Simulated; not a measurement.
# Geometry relaxation of Zr₉CrO₂₀ (charge +1) (part 1 of 5)

- system: Zr₉CrO₂₀ (defect cell, 30 atoms in the cell, total charge +1)
- method: DFT, PBE, plane waves, PAW, spin-polarised

The structure derives from a Materials Project entry. Some settings of this run were made unusual or wrong on purpose. Figures and captions count atoms from 1; the log counts them from 0 in places.

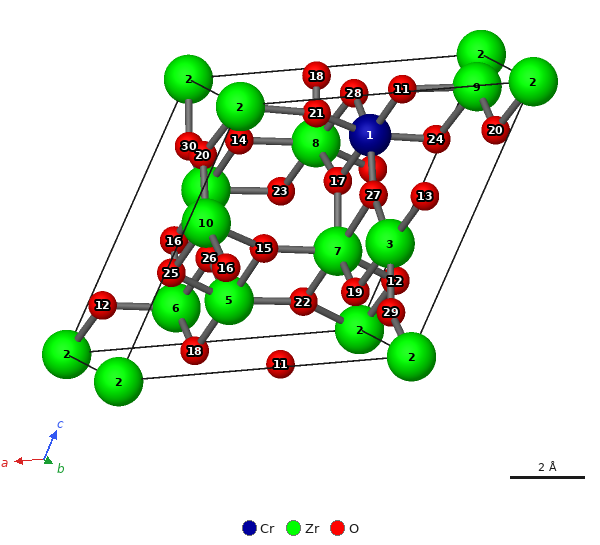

**Figure 1.** The input geometry (ball-and-stick view of the cell of the calculation, seen at an oblique angle; atoms are numbered from 1 in the order of the input). An atom can appear more than once, as a periodic image.

What the run reported:

```json
{"quantity": "outcome", "value": "converged"}
{"quantity": "electrons treated", "value": "241"}
{"quantity": "free energy", "value": "−48394.6034 eV"}
{"quantity": "Fermi energy", "value": "16.318 eV"}
{"quantity": "gap on the k-point mesh", "value": "none (metallic)"}
{"quantity": "net moment of the cell", "value": "0.50 μB"}
{"quantity": "integrated absolute moment", "value": "0.50 μB"}
{"quantity": "final volume", "value": "437.16 Å³"}
{"quantity": "largest force (length of the vector) at the end", "value": "0.023 eV/Å"}
{"quantity": "hardware", "value": "4 threads of Arm Neoverse V1, 24 GiB of memory available, shared host"}
{"quantity": "wall time", "value": "50 s (CPU time 3 min)"}
{"quantity": "peak memory", "value": "0.49 GiB"}
```

Diagnosis:

A setting was made wrong on purpose: a cutoff far too low (`basis.ecutwfc`). The plane-wave basis is far from complete, so energies, forces and above all the stress are wrong. The run converged all the same; its numbers are those of the faulty input and shouldn't be used. The program warns: the cutoff is below the recommended one; starting moments were lost or changed. The cell is charged and computed with a neutralising background, so its energy and pressure depend on the cell and aren't those of a real crystal.

Input:
```yaml
crystal:
  lattice:
    - [-6.0467978929, -2.0155992976, 5.3802048105]
    - [-2.0155992976, 6.0467978929, -5.3802048105]
    - [2.0155992976, -6.0467978929, -5.3802048105]
  atoms:
    - { symbol: Cr, position: [0.4, 0.6, 0.8], spin: 3.0 }
    - { symbol: Zr, position: [-0.0061289159, -0.0081580995, -0.0037781624] }
    - { symbol: Zr, position: [0.2043799371, 0.8020291836, 0.4081580995] }
    - { symbol: Zr, position: [0.8061289159, 0.2023507536, 0.5979708164] }
    - { symbol: Zr, position: [0.5956200629, 0.4037781624, 0.1976492464] }
    - { symbol: Zr, position: [0.6916041274, 0.0464570965, 0.1440488387] }
    - { symbol: Zr, position: [0.2975917422, 0.445147031, 0.3535429035] }
    - { symbol: Zr, position: [0.5024082578, 0.2559511613, 0.7475552888] }
    - { symbol: Zr, position: [0.1083958726, 0.6524447112, 0.954852969] }
    - { symbol: Zr, position: [0.9, 0.85, 0.55] }
    - { symbol: O, position: [0.4, 0.7853987909, -0.0146012092] }
    - { symbol: O, position: [-0.0120387393, 0.187399689, 0.1932722231] }
    - { symbol: O, position: [0.2019944742, 0.0076505886, 0.5998003012] }
    - { symbol: O, position: [0.8120387393, 0.4053109624, 0.7994384282] }
    - { symbol: O, position: [0.5980055258, 0.5978058271, 0.4056561144] }
    - { symbol: O, position: [0.7921497127, 0.9943438856, 0.3923494114] }
    - { symbol: O, position: [0.4, 0.4146012092, 0.6146012091] }
    - { symbol: O, position: [0.5941274659, 0.2067277769, 0.9946890376] }
    - { symbol: O, position: [0.2058725341, 0.6005615718, 0.212600311] }
    - { symbol: O, position: [1.0078502873, 0.8001996988, 0.8021941729] }
    - { symbol: O, position: [0.6747753815, 0.8203668523, 0.9266712694] }
    - { symbol: O, position: [0.2951117571, 0.246622411, 0.1505067976] }
    - { symbol: O, position: [0.5048882429, 0.0553950405, 0.5515106538] }
    - { symbol: O, position: [0.1252246185, 0.4518958879, 0.7455914708] }
    - { symbol: O, position: [0.9, 0.6495733165, 0.3495733165] }
    - { symbol: O, position: [0.6961156133, 0.2494932024, 0.3446049595] }
    - { symbol: O, position: [0.3063044171, 0.6544085292, 0.5796331477] }
    - { symbol: O, position: [0.4936955829, 0.4733287306, 0.9481041121] }
    - { symbol: O, position: [0.1038843867, 0.8484893462, 0.153377589] }
    - { symbol: O, position: [0.9, 0.0504266835, 0.7504266835] }
  host:
    lattice:
      - [-2.0155992976, 2.0155992976, 5.3802048105]
      - [2.0155992976, -2.0155992976, 5.3802048105]
      - [2.0155992976, 2.0155992976, -5.3802048105]
    atoms:
      - { symbol: Zr, position: [0.0, 0.0, 0.0] }
      - { symbol: Zr, position: [0.75, 0.25, 0.5] }
      - { symbol: O, position: [0.7988187035, 0.7988187035, 0.0] }
      - { symbol: O, position: [0.2011812965, 0.2011812965, 0.0] }
      - { symbol: O, position: [0.9511812965, 0.4511812965, 0.5] }
      - { symbol: O, position: [0.5488187035, 0.0488187035, 0.5] }
total_charge: 1
basis:
  ecutwfc: "50 eV"
  xc_grid: 2
kpoints:
  mp_grid: { grid: [2, 2, 2], shift: [0.5, 0.5, 0.5] }
hamiltonian:
  xc: pbe
scf:
  occupations: { method: gaussian, width: 0.01 }
  max_iter: 100
output:
  forces: true
  eigenvalues: true
magnetization:
  spin_polarized: true
relax:
  adjacent_minimum: "off"
  f_tol: 0.025
  max_steps: 45
```

Run as:
```bash
dft run input.yaml --threads 4 --pin off --max-ram 10240MiB --backend cpu --events-out ev --progress --plain --runs-dir out
```

Output:
```
Warning: basis.ecutwfc = 50 eV is below the records' recommended 420 eV, and the density's cutoff is lower with it unless basis.ecutrho_ratio is high enough to keep the records' density cutoff: compare with a run at a higher cutoff
The last accepted step is kept in [file] (removed where the run ends without a failure and the disk answers)
Engine: dft, aarch64-unknown-linux-gnu
Pseudopotentials: kind: paw
Pseudopotential: Cr, paw, valence charge 14, recommended cutoff 420 eV (normal), Cr.paw
Pseudopotential: Zr, paw, valence charge 12, recommended cutoff 420 eV (normal), Zr.paw
Pseudopotential: O, paw, valence charge 6, recommended cutoff 420 eV (normal), O.paw
Functional definition: PBE
  parameter kappa = 0.804
  parameter beta = 0.06672455060314922
  exchange = pbe_x(kappa = kappa, mu = beta*pi^2/3)
  correlation = pbe_c(beta = beta)
Crystal: 30 atoms, lattice volume = 437.157 Å³
Basis set: ecut = 50 eV, 347 PW (Γ), exchange–correlation on 40×40×40 points (8 copies of the dense FFT grid, shifted against one another)
Bands: 152, of which v1, the nominal top of the filled ones, is band 121 counted from 1 (120 counted from 0)
Symmetry: 4 space group operations
Space group: I-4 (ITA 82), of the structure as read, at distance tolerance 7.6e-5 Å
Magnetic group: BNS 82.39 (UNI 699), of the structure as read, at distance tolerance 7.6e-5 Å
k-points: 3 of 8 (time reversal used)
Non-local potential: Cr, projectors of the file, l = 0: 3, l = 1: 2, l = 2: 3, l = 3: 1
Non-local potential: Zr, projectors of the file, l = 0: 3, l = 1: 2, l = 2: 2, l = 3: 2
Non-local potential: O, projectors of the file, l = 0: 2, l = 1: 2, l = 2: 1
PAW form: soft (Blöchl's): semilocal exchange-correlation on the pseudo side does not see the compensation charge
PAW one-centre angular grid: Cr, 590 points (default); XC on 64 Gauss nodes
PAW one-centre angular grid: Zr, 590 points (default); XC on 64 Gauss nodes
PAW one-centre angular grid: O, 110 points (default); XC on 64 Gauss nodes
Initial density: superposition of atomic densities (chi_scale 0.1, normalization cell, long waves kept (reshape's long-wave potential 0.09 eV rms))
Starting moments: Σ|m| = 3 μB on 1 of 30 sites
Initial wavefunctions: pseudopotential atomic-orbital guess
Functional: x = pbe(κ = 0.804, μ = 0.2195149727645171), c = pbe(β = 0.06672455060314922)
SCF iter   1: F=—  HF=-49918.791077 eV  |F-HF|=—  |Δ(HF+E_count)|=         —  Δρ=4.27e-1 (↑4.27e-1 ↓3.97e-1)  dr2=2.39e3  dr2_m=5.91e0  M=0.498 μB ∫|m|=0.683 μB  β_m=0.30  ethr=3.10e-3  ⟨swp⟩=1.0  Hψ=2114  notcnv=0
Mixer restart at iter 1: flushing history
preconditioner: auto → Resta (q_TF=auto, 2.471 Å⁻¹)  ε∞=4.1  [insulator: Δε(μ)=0.041 eV  Ē_g=13.532 eV  σ=0.010 eV  W_gap=1.00  n_scr=104 (ndim 8)  ℏωp=23.8 eV  f_vac=0.119  D(μ)=0.88/eV (n_scr^D=0)  ε∞_Penn≈4.1  vacuum switching on, ρ_ref=1.3e-2 e/Å³]
spin=Collinear: Resta preconditioning applied to the charge; magnetization (m = ρ↑ − ρ↓) channel mixes plain (no charge-response kernel on spin).
SCF iter   2: F=—  HF=-49270.386982 eV  |F-HF|=—  |Δ(HF+E_count)|=    6.48e2  Δρ=3.22e-1 (↑3.22e-1 ↓3.00e-1)  dr2=1.31e3  dr2_m=2.92e0  M=0.500 μB ∫|m|=0.624 μB  β_m=0.65  ethr=3.10e-3  ⟨swp⟩=3.0  Hψ=2095  notcnv=0  defer=150
SCF iter   3: F=—  HF=-48366.637797 eV  |F-HF|=—  |Δ(HF+E_count)|=    9.04e2  Δρ=3.00e-2 (↑2.82e-2 ↓3.00e-2)  dr2=2.65e1  dr2_m=1.65e-2  M=0.000 μB ∫|m|=0.134 μB  β_m=0.67  ethr=3.10e-3  ⟨swp⟩=5.7  Hψ=2408  notcnv=0  defer=147
SCF iter   4: F=—  HF=-48354.261093 eV  |F-HF|=—  |Δ(HF+E_count)|=    1.24e1  Δρ=1.12e-2 (↑9.91e-3 ↓1.12e-2)  dr2=4.72e0  dr2_m=9.90e-3  M=0.000 μB ∫|m|=0.071 μB  β_m=0.84  ethr=3.10e-3  ⟨swp⟩=4.5  Hψ=1514  notcnv=0  defer=152
SCF iter   5: F=—  HF=-48352.531915 eV  |F-HF|=—  |Δ(HF+E_count)|=    1.73e0  Δρ=2.16e-3 (↑2.12e-3 ↓2.16e-3)  dr2=1.45e-1  dr2_m=4.70e-5  M=0.033 μB ∫|m|=0.050 μB  β_m=0.92  ethr=1.96e-3  ⟨swp⟩=3.8  Hψ=1455  notcnv=0  defer=152
SCF iter   6: F=—  HF=-48352.561492 eV  |F-HF|=—  |Δ(HF+E_count)|=         —  Δρ=5.03e-4 (↑4.84e-4 ↓5.03e-4)  dr2=1.23e-2  dr2_m=4.49e-5  M=0.097 μB ∫|m|=0.107 μB  β_m=0.92  ethr=6.02e-5  ⟨swp⟩=5.0  Hψ=1445  notcnv=0  defer=152
Mixer restart at iter 6: flushing history
SCF iter   7: F=—  HF=-48351.584959 eV  |F-HF|=—  |Δ(HF+E_count)|=   9.77e-1  Δρ=3.11e-4 (↑2.66e-4 ↓3.11e-4)  dr2=2.11e-3  dr2_m=7.09e-5  M=0.170 μB ∫|m|=0.170 μB  β_m=0.93  ethr=5.09e-6  ⟨swp⟩=4.8  Hψ=1834  notcnv=0  defer=152
SCF iter   8: F=—  HF=-48351.585150 eV  |F-HF|=—  |Δ(HF+E_count)|=   1.91e-4  Δρ=2.22e-4 (↑1.87e-4 ↓2.22e-4)  dr2=2.68e-4  dr2_m=1.34e-4  M=0.274 μB ∫|m|=0.274 μB  β_m=0.96  ethr=8.76e-7  ⟨swp⟩=2.0  Hψ=1199  notcnv=0  defer=152
SCF iter   9: F=—  HF=-48351.585768 eV  |F-HF|=—  |Δ(HF+E_count)|=   6.18e-4  Δρ=1.89e-4 (↑1.85e-4 ↓1.89e-4)  dr2=1.75e-5  dr2_m=1.39e-4  M=0.427 μB ∫|m|=0.427 μB  β_m=0.98  ethr=1.11e-7  ⟨swp⟩=2.2  Hψ=1269  notcnv=0  defer=152
SCF iter  10: F=—  HF=-48351.586113 eV  |F-HF|=—  |Δ(HF+E_count)|=   3.45e-4  Δρ=8.20e-5 (↑8.03e-5 ↓8.20e-5)  dr2=1.89e-6  dr2_m=2.62e-5  M=0.477 μB ∫|m|=0.478 μB  β_m=0.99  ethr=7.25e-9  ⟨swp⟩=3.3  Hψ=1733  notcnv=0  defer=152
SCF iter  11: F=—  HF=-48351.586172 eV  |F-HF|=—  |Δ(HF+E_count)|=   5.94e-5  Δρ=4.98e-6 (↑4.46e-6 ↓4.98e-6)  dr2=6.26e-7  dr2_m=3.40e-8  M=0.489 μB ∫|m|=0.490 μB  β_m=0.91  ethr=7.85e-10  ⟨swp⟩=3.3  Hψ=1953  notcnv=0  defer=152
SCF iter  12: F=—  HF=-48351.586172 eV  |F-HF|=—  |Δ(HF+E_count)|=   2.93e-7  Δρ=6.18e-6 (↑6.18e-6 ↓6.10e-6)  dr2=4.29e-8  dr2_m=1.45e-7  M=0.490 μB ∫|m|=0.491 μB  β_m=0.95  ethr=2.60e-10  ⟨swp⟩=11.8  Hψ=4540  notcnv=0
SCF iter  13: F=-48351.586172 eV  HF=-48351.586172 eV  |F-HF|=5.89e-9  |Δ(HF+E_count)|=   2.64e-7  Δρ=9.69e-7 (↑8.89e-7 ↓9.69e-7)  dr2=1.29e-8  dr2_m=2.15e-9  M=0.489 μB ∫|m|=0.490 μB  ethr=1.78e-11  ⟨swp⟩=1.5  Hψ=975  notcnv=0
SCF 1 converged in 13 iterations: F = -48351.586172 eV  dr2 = 1.29e-8
  greatest PAW one-centre occupation: 1.035 electrons in one spin orbital (limit 2), on the Zr atom at site 9 (counted from 0), in its partial waves of l = 1
relax step   1: F+E_penalty+E_count = -48351.58617240 eV  Δ(F+E_penalty+E_count) = +0.000e0 eV  max|allowed force component| = 2.746e1 eV/Å  Δτ_max = 0.0000 Å  (13 SCF iters, dr2 threshold 1.56e-5 eV, accepted)
Initial density: handed on by an earlier stage of this run
Starting moments: Σ|m| = 3 μB on 1 of 30 sites; this step starts from the density that it was given
Initial wavefunctions: those handed on with the density
SCF iter   1: F=—  HF=-48383.954708 eV  |F-HF|=—  |Δ(HF+E_count)|=         —  Δρ=7.48e-2 (↑7.48e-2 ↓7.48e-2)  dr2=7.10e1  dr2_m=2.35e-3  M=0.000 μB ∫|m|=0.033 μB  β_m=0.30  ethr=3.10e-3  ⟨swp⟩=1.0  Hψ=2114  notcnv=0
preconditioner: auto → Resta (q_TF=auto, 2.471 Å⁻¹)  ε∞=4.4  [insulator: Δε(μ)=0.095 eV  Ē_g=10.589 eV  σ=0.010 eV  W_gap=1.00  n_scr=104 (ndim 8)  ℏωp=19.5 eV  f_vac=0.060  D(μ)=0.00/eV (n_scr^D=0)  ε∞_Penn≈4.4]
spin=Collinear: Resta preconditioning applied to the charge; magnetization (m = ρ↑ − ρ↓) channel mixes plain (no charge-response kernel on spin).
SCF iter   2: F=—  HF=-48380.197065 eV  |F-HF|=—  |Δ(HF+E_count)|=    3.76e0  Δρ=5.64e-2 (↑5.64e-2 ↓5.64e-2)  dr2=3.94e1  dr2_m=1.18e-3  M=0.000 μB ∫|m|=0.025 μB  β_m=0.65  ethr=3.10e-3  ⟨swp⟩=2.0  Hψ=1430  notcnv=0  defer=15
SCF iter   3: F=—  HF=-48366.300024 eV  |F-HF|=—  |Δ(HF+E_count)|=    1.39e1  Δρ=3.56e-3 (↑3.56e-3 ↓3.29e-3)  dr2=5.53e-1  dr2_m=1.37e-3  M=-0.334 μB ∫|m|=0.334 μB  β_m=0.82  ethr=3.10e-3  ⟨swp⟩=3.0  Hψ=1670  notcnv=0  defer=150
SCF iter   4: F=—  HF=-48366.760794 eV  |F-HF|=—  |Δ(HF+E_count)|=   4.61e-1  Δρ=2.28e-3 (↑2.28e-3 ↓1.52e-3)  dr2=6.91e-2  dr2_m=6.31e-3  M=-0.993 μB ∫|m|=0.993 μB  β_m=0.91  ethr=2.29e-4  ⟨swp⟩=2.0  Hψ=1388  notcnv=0  defer=150
SCF iter   5: F=—  HF=-48361.210853 eV  |F-HF|=—  |Δ(HF+E_count)|=    5.55e0  Δρ=7.07e-4 (↑5.72e-4 ↓7.07e-4)  dr2=2.19e-2  dr2_m=2.15e-4  M=-1.000 μB ∫|m|=1.002 μB  β_m=0.96  ethr=2.87e-5  ⟨swp⟩=2.3  Hψ=1646  notcnv=0  defer=150
SCF iter   6: F=—  HF=-48361.201855 eV  |F-HF|=—  |Δ(HF+E_count)|=   9.00e-3  Δρ=2.09e-4 (↑2.09e-4 ↓2.07e-4)  dr2=1.11e-3  dr2_m=3.86e-5  M=-1.000 μB ∫|m|=1.002 μB  β_m=0.98  ethr=9.09e-6  ⟨swp⟩=3.0  Hψ=1330  notcnv=0  defer=150
SCF iter   7: F=—  HF=-48361.204295 eV  |F-HF|=—  |Δ(HF+E_count)|=   2.44e-3  Δρ=7.88e-5 (↑5.23e-5 ↓7.88e-5)  dr2=9.15e-5  dr2_m=8.82e-6  M=-1.000 μB ∫|m|=1.002 μB  β_m=0.99  ethr=4.63e-7  ⟨swp⟩=2.0  Hψ=1313  notcnv=0  defer=150
SCF iter   8: F=—  HF=-48361.204583 eV  |F-HF|=—  |Δ(HF+E_count)|=   2.88e-4  Δρ=2.96e-5 (↑1.52e-5 ↓2.96e-5)  dr2=1.90e-5  dr2_m=6.55e-7  M=-1.000 μB ∫|m|=1.002 μB  β_m=0.99  ethr=3.80e-8  ⟨swp⟩=2.3  Hψ=1528  notcnv=0  defer=150
SCF iter   9: F=-48361.204616 eV  HF=-48361.204617 eV  |F-HF|=2.27e-7  |Δ(HF+E_count)|=   3.35e-5  Δρ=3.46e-6 (↑3.46e-6 ↓2.90e-6)  dr2=3.44e-7  dr2_m=1.03e-8  M=-1.000 μB ∫|m|=1.002 μB  ethr=7.88e-9  ⟨swp⟩=8.0  Hψ=3856  notcnv=0
SCF 2 converged in 9 iterations: F = -48361.204616 eV  dr2 = 3.44e-7
  greatest PAW one-centre occupation: 1.034 electrons in one spin orbital (limit 2), on the Zr atom at site 9 (counted from 0), in its partial waves of l = 1
relax step   2: F+E_penalty+E_count = -48361.20461649 eV  Δ(F+E_penalty+E_count) = -9.618e0 eV  max|allowed force component| = 1.118e1 eV/Å  Δτ_max = 0.1950 Å  (9 SCF iters, dr2 threshold 1.00e-4 eV, accepted)
[... from here on the SCF iterations and repeated set-up lines of each step are left out, up to the last step ...]
SCF 3 converged in 7 iterations: F = -48366.463897 eV  dr2 = 5.40e-5
relax step   3: F+E_penalty+E_count = -48366.46389704 eV  Δ(F+E_penalty+E_count) = -5.259e0 eV  max|allowed force component| = 2.039e0 eV/Å  Δτ_max = 0.1688 Å  (7 SCF iters, dr2 threshold 1.00e-4 eV, accepted)
SCF 4 converged in 15 iterations: F = -48370.773201 eV  dr2 = 1.91e-7
relax step   4: F+E_penalty+E_count = -48370.77320113 eV  Δ(F+E_penalty+E_count) = -4.309e0 eV  max|allowed force component| = 3.415e0 eV/Å  Δτ_max = 0.1957 Å  (15 SCF iters, dr2 threshold 1.00e-4 eV, accepted)
SCF 5 converged in 8 iterations: F = -48375.217987 eV  dr2 = 2.36e-6
relax step   5: F+E_penalty+E_count = -48375.21798707 eV  Δ(F+E_penalty+E_count) = -4.445e0 eV  max|allowed force component| = 3.077e0 eV/Å  Δτ_max = 0.1944 Å  (8 SCF iters, dr2 threshold 1.00e-4 eV, accepted)
SCF 6 converged in 8 iterations: F = -48380.016615 eV  dr2 = 1.33e-6
relax step   6: F+E_penalty+E_count = -48380.01661458 eV  Δ(F+E_penalty+E_count) = -4.799e0 eV  max|allowed force component| = 2.281e0 eV/Å  Δτ_max = 0.1953 Å  (8 SCF iters, dr2 threshold 1.00e-4 eV, accepted)
SCF 7 converged in 8 iterations: F = -48384.299929 eV  dr2 = 4.45e-5
relax step   7: F+E_penalty+E_count = -48384.29992939 eV  Δ(F+E_penalty+E_count) = -4.283e0 eV  max|allowed force component| = 2.475e0 eV/Å  Δτ_max = 0.1981 Å  (8 SCF iters, dr2 threshold 1.00e-4 eV, accepted)
SCF 8 converged in 8 iterations: F = -48388.108036 eV  dr2 = 5.24e-5
relax step   8: F+E_penalty+E_count = -48388.10803564 eV  Δ(F+E_penalty+E_count) = -3.808e0 eV  max|allowed force component| = 2.174e0 eV/Å  Δτ_max = 0.1933 Å  (8 SCF iters, dr2 threshold 1.00e-4 eV, accepted)
SCF 9 converged in 8 iterations: F = -48391.556109 eV  dr2 = 7.41e-5
relax step   9: F+E_penalty+E_count = -48391.55610921 eV  Δ(F+E_penalty+E_count) = -3.448e0 eV  max|allowed force component| = 1.452e0 eV/Å  Δτ_max = 0.1932 Å  (8 SCF iters, dr2 threshold 1.00e-4 eV, accepted)
SCF 10 converged in 10 iterations: F = -48393.513321 eV  dr2 = 4.51e-7
relax step  10: F+E_penalty+E_count = -48393.51332126 eV  Δ(F+E_penalty+E_count) = -1.957e0 eV  max|allowed force component| = 1.908e0 eV/Å  Δτ_max = 0.1948 Å  (10 SCF iters, dr2 threshold 1.00e-4 eV, accepted)
SCF 11 converged in 8 iterations: F = -48393.564097 eV  dr2 = 6.27e-5
relax step  11: F+E_penalty+E_count = -48393.56409686 eV  Δ(F+E_penalty+E_count) = -5.078e-2 eV  max|allowed force component| = 4.315e0 eV/Å  Δτ_max = 0.1932 Å  (8 SCF iters, dr2 threshold 1.00e-4 eV, accepted)
SCF 12 converged in 7 iterations: F = -48394.420702 eV  dr2 = 3.24e-5
relax step  12: F+E_penalty+E_count = -48394.42070239 eV  Δ(F+E_penalty+E_count) = -8.566e-1 eV  max|allowed force component| = 6.512e-1 eV/Å  Δτ_max = 0.0962 Å  (7 SCF iters, dr2 threshold 1.00e-4 eV, accepted)
SCF 13 converged in 13 iterations: F = -48394.521051 eV  dr2 = 1.06e-6
relax step  13: F+E_penalty+E_count = -48394.52105075 eV  Δ(F+E_penalty+E_count) = -1.003e-1 eV  max|allowed force component| = 4.280e-1 eV/Å  Δτ_max = 0.0264 Å  (13 SCF iters, dr2 threshold 2.65e-5 eV, accepted)
SCF 14 converged in 8 iterations: F = -48394.589421 eV  dr2 = 3.66e-6
relax step  14: F+E_penalty+E_count = -48394.58942138 eV  Δ(F+E_penalty+E_count) = -6.837e-2 eV  max|allowed force component| = 2.355e-1 eV/Å  Δτ_max = 0.0653 Å  (8 SCF iters, dr2 threshold 1.15e-5 eV, accepted)
SCF 15 converged in 6 iterations: F = -48394.602023 eV  dr2 = 6.91e-7
relax step  15: F+E_penalty+E_count = -48394.60202255 eV  Δ(F+E_penalty+E_count) = -1.260e-2 eV  max|allowed force component| = 1.008e-1 eV/Å  Δτ_max = 0.0128 Å  (6 SCF iters, dr2 threshold 1.68e-5 eV, accepted)
SCF 16 converged in 6 iterations: F = -48394.601818 eV  dr2 = 4.10e-7
relax step  16: F+E_penalty+E_count = -48394.60181776 eV  Δ(F+E_penalty+E_count) = +2.048e-4 eV  max|allowed force component| = 7.647e-2 eV/Å  Δτ_max = 0.0117 Å  (6 SCF iters, dr2 threshold 1.86e-6 eV, rejected (line search))
```
